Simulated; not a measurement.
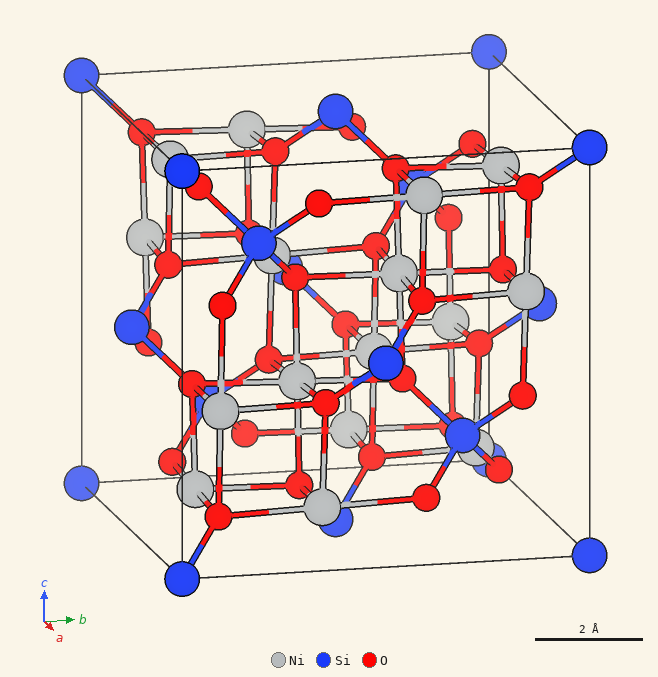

The image is a ball-and-stick drawing of a crystal, viewed slightly off an axis. The conventional unit cell is outlined; an atom on or near a face, edge or corner is repeated at each equivalent position.

Bonding distances used: Ni–O up to 2.47 Å, O–Si up to 2.05 Å (cut-off distances).

The composition is SiNi2O4.

Q: Which textbook structure type do you recognise?

A: Spinel.

Q: Give the coordination environment of O.

A: Each O has three Ni and one Si (about 2.0 Å to Ni, 1.6 Å to Si).

Q: Give the coordination environment of Ni.

A: Each Ni has six O in an octahedral arrangement at about 2.0 Å.

Q: In how many dimensions do the bonds extend?

A: The bonds build a three-dimensional framework.

Note that this is a structure as deposited in the Crystallography Open Database, scaled to 96.2 % of the listed volume, and that it hasn't been relaxed. A calculation with the program used it as input.

At this level of theory the cell isn't at rest (compressed, at 27 GPa), so its distances can differ from those at equilibrium, the more so the softer the solid.

Timing: the run behind this (14 atoms in its input) took 2 min on 2 threads (processor not recorded). The program was a development build.
